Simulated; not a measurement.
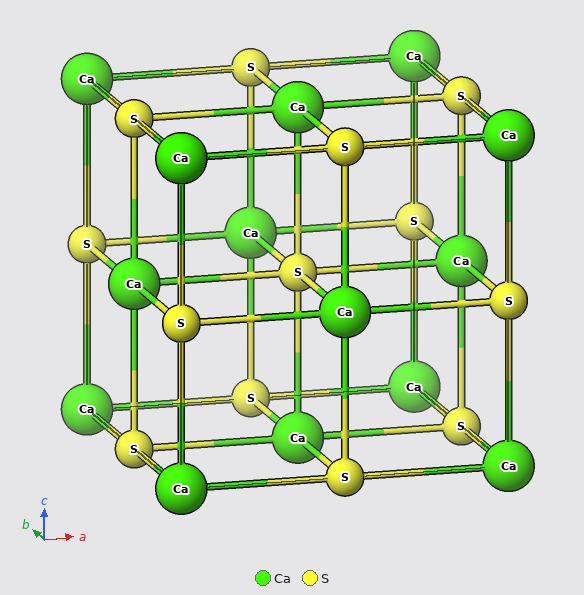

Shown here is a ball-and-stick view of the crystal, taken slightly off an axis. Atoms at the boundary of the conventional unit cell (the box) are drawn once for each face, edge or corner they touch. Cell: a = 5.71 Å, b = 5.71 Å, c = 5.71 Å, α = 90.00°, β = 90.00°, γ = 90.00°.

The model was built from a structure as deposited in the Crystallography Open Database. Earlier steps of the study may have refined or changed the cell and positions. An electronic-structure calculation with the program was run on it.

Question: Describe the arrangement of the atoms.

Answer: Formula: CaS. The symmetry is that of Fm-3m (No. 225), on a face-centred cubic lattice. Structure type: rock salt (NaCl type). The cell holds 8 atoms (4 Ca, 4 S), Z = 4. About every Ca there are six S in an octahedral arrangement at about 2.9 Å. Each S has six Ca in an octahedral arrangement at about 2.9 Å. The bonds build a three-dimensional framework.

Level of theory and settings: unnamed code, DFT r2SCAN, scalar-relativistic, plane waves, PAW, wavefunction cutoff 500 eV, k-points about 0.24 Å⁻¹ apart, Gaussian smearing of 0.02 eV, no spin polarisation.

Question: Is the electronic structure metallic or gapped?

Answer: A semiconductor at this level, with a gap of 2.82 eV, indirect.

Question: What charge does Bader's analysis assign to each element?

Answer: Ca +1.52 e; S -1.52 e.

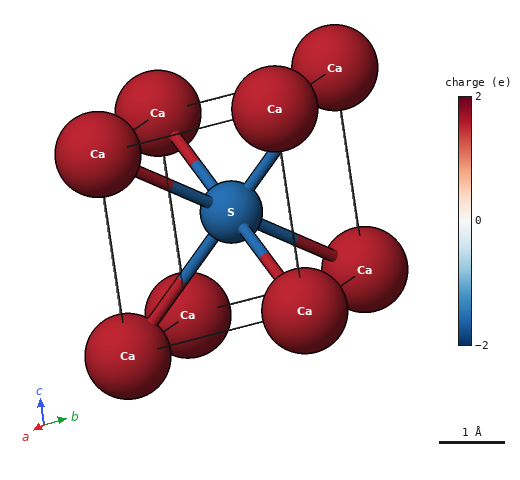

The atoms coloured by those charges. The run's cell of 2 atoms is drawn, so axes and origin can differ from the first picture.

Question: Is this the optimised geometry for these settings?

Answer: No. All forces vanish to within 0.01 eV/Å. The pressure is -0.5 GPa, so the cell would contract.

Timing: the r2SCAN single point behind this (2 atoms in its input) took 14 s of wall time on one thread of Arm Neoverse V2. Command: `dft run input.yaml --threads 1 --pin off --max-ram 2560MiB --backend cpu --events-out ev --progress --plain --runs-dir out`. The host was shared with other jobs. The program was a development build.
